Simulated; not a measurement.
Consider this structure.

```cif
data_structure
_symmetry_space_group_name_H-M 'P 1'
_symmetry_Int_Tables_number 1
_cell_length_a 3.2163
_cell_length_b 3.2163
_cell_length_c 25.2341
_cell_angle_alpha 90.000
_cell_angle_beta 90.000
_cell_angle_gamma 90.000
_cell_volume 261.03
loop_
_atom_site_label
_atom_site_type_symbol
_atom_site_fract_x
_atom_site_fract_y
_atom_site_fract_z
_atom_site_occupancy
N1 N 0.00000 0.50000 0.29722 1
Ga1 Ga 0.50000 0.50000 0.34228 1
N2 N 0.50000 0.00000 0.38734 1
Ga2 Ga 0.00000 0.00000 0.43241 1
N3 N 0.00000 0.50000 0.47747 1
Ga3 Ga 0.50000 0.50000 0.52253 1
N4 N 0.50000 0.00000 0.56759 1
Ga4 Ga 0.00000 0.00000 0.61266 1
N5 N 0.00000 0.50000 0.65772 1
Ga5 Ga 0.50000 0.50000 0.70278 1
```

What crystal do these data define?

Answer. The structure is one of GaN. Counting shared atoms by their share gives 5 Ga, 5 N, or 10 atoms. Counting contacts within bonding distance, the coordination numbers are Ga 2 to 4 (mean 3.6) and N 2 to 4 (mean 3.6). The contacts within bonding distance build GaN layers parallel to (001).

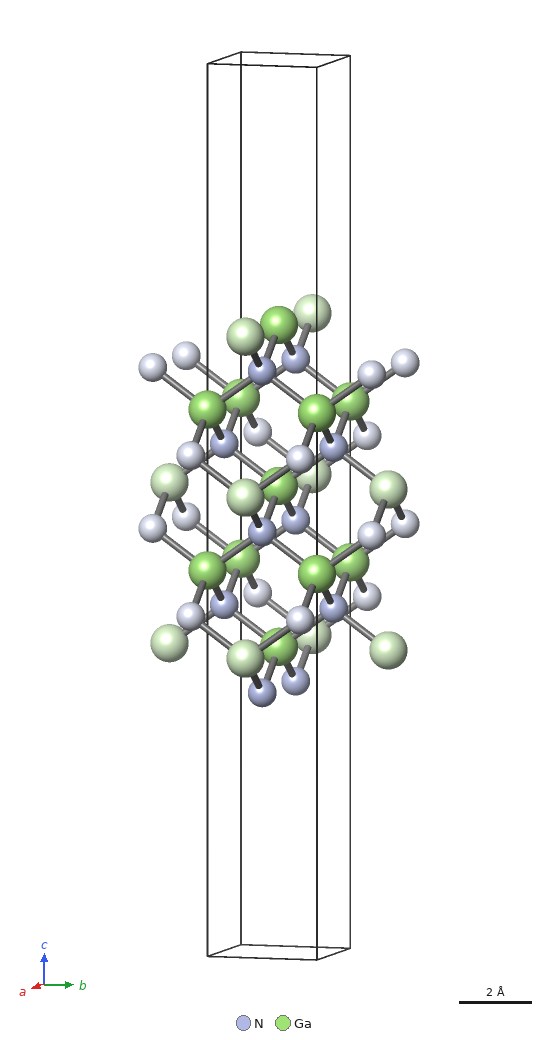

This ball-and-stick model is shown slightly off an axis. The outline marks the simulation cell. Atoms just outside the outline that bond to atoms inside are added, in fainter colours.

Provenance: a structure based on an entry of the Materials Project, from which, or from its relaxed cell, a slab was cut. Earlier steps of the study, as a rule a relaxation of our own, may have changed the cell and positions, so they can lie some per cent off the listed ones. A calculation with the program used it as input.

At this level of theory the run's own cell isn't at rest (forces up to 1.7 eV/Å), so its distances can differ from those at equilibrium, the more so the softer the solid.

The PBE single point behind this (10 atoms in its input) needed 58 s of wall time on one thread of Intel Xeon at 2.7 GHz, with a peak memory of 0.59 GiB. The command was `dft run input.yaml --threads 1 --pin off --max-ram 2560MiB --backend cpu --events-out ev --progress --plain --runs-dir out`. The host was shared, and the program was a development build.
